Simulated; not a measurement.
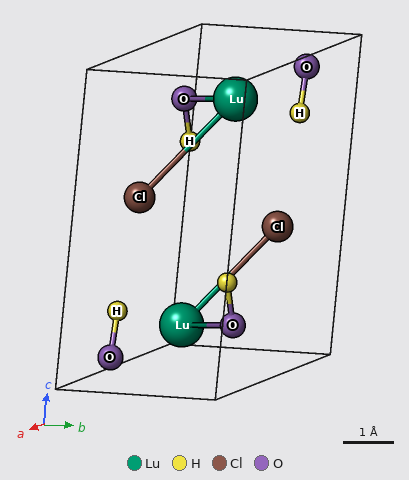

Shown here is a ball-and-stick view of the crystal, taken slightly off an axis. The conventional unit cell is outlined; an atom on or near a face, edge or corner is repeated at each equivalent position.

Edges and angles: a = 6.13 Å, b = 3.49 Å, c = 6.52 Å, α = 90.00°, β = 104.89°, γ = 90.00°.

Pairs joined by sticks: Cl–Lu up to 3.51 Å, H–O up to 1.27 Å, Lu–O up to 2.87 Å (cut-off distances).

> What composition does the cell have?

LuH2ClO2. The cell holds 2 Lu, 4 H, 2 Cl, 4 O, counting shared atoms by their share.

> Space group?

P2_1/m (No. 11).

> Give the coordination environment of H.

One O at about 1.0 Å.

> What kind of network do the bonds form?

The bonds build LuH2ClO2 layers parallel to (001).

The cell started as a measured structure from the Crystallography Open Database. Earlier steps of the study, as a rule a relaxation of our own, may have changed the cell and positions, so they can lie some per cent off the listed ones. The program was used for an electronic-structure calculation on it.

The PBE0 single point behind this (12 atoms in its input) took 40 s of wall time on one NVIDIA H100 GPU, with 2 threads of AMD EPYC 7R13 (Zen 3). The host was shared, so the time is rough. The program was a development build.
